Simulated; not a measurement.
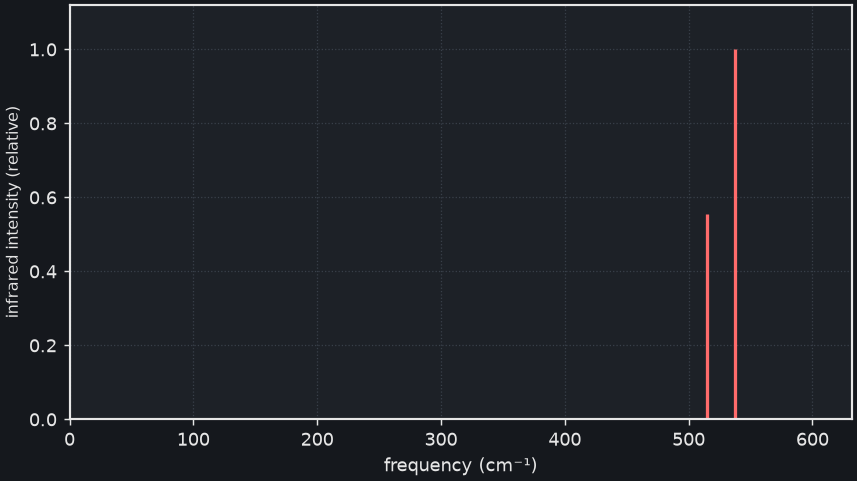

How it was computed, with an electronic-structure code: infrared-active and silent optical phonons at the zone centre of an insulator with atoms at rest in the given cell, intensity summed over the level, zero macroscopic field, imaginary frequencies are negative; PAW. Level: PBE, no spin polarisation.

- wave cutoff: 420 eV
- k mesh: 12×12×6
- occupations: fixed
- pressure: 3 GPa

Starting cell:
```
CELL_PARAMETERS angstrom
3.20046 0.00000 0.00000
-1.60023 2.77168 0.00000
0.00000 0.00000 5.21401
ATOMIC_POSITIONS crystal
Ga 0.33333 0.66667 0.99916
Ga 0.66667 0.33333 0.49916
N 0.33333 0.66667 0.37584
N 0.66667 0.33333 0.87584
```

Figure. Infrared spectrum of the zone-centre phonons for GaN, space group P6_3mc (No. 186). The spectrum is scaled to its strongest line. These are zero-field (TO) frequencies; inactive modes don't show.

The strongest infrared line is at 537.4 cm⁻¹, followed by 514.6 (56 % of it).

Caveats: response not fully shown to be converged on the k mesh.

Cost: the PBE phonon run behind this took 1.9 min (wall time) on one thread of AMD EPYC 9R45 (Zen 5), with a peak memory of 1.7 GiB. The host was shared, so the time is rough. The program was a development build.
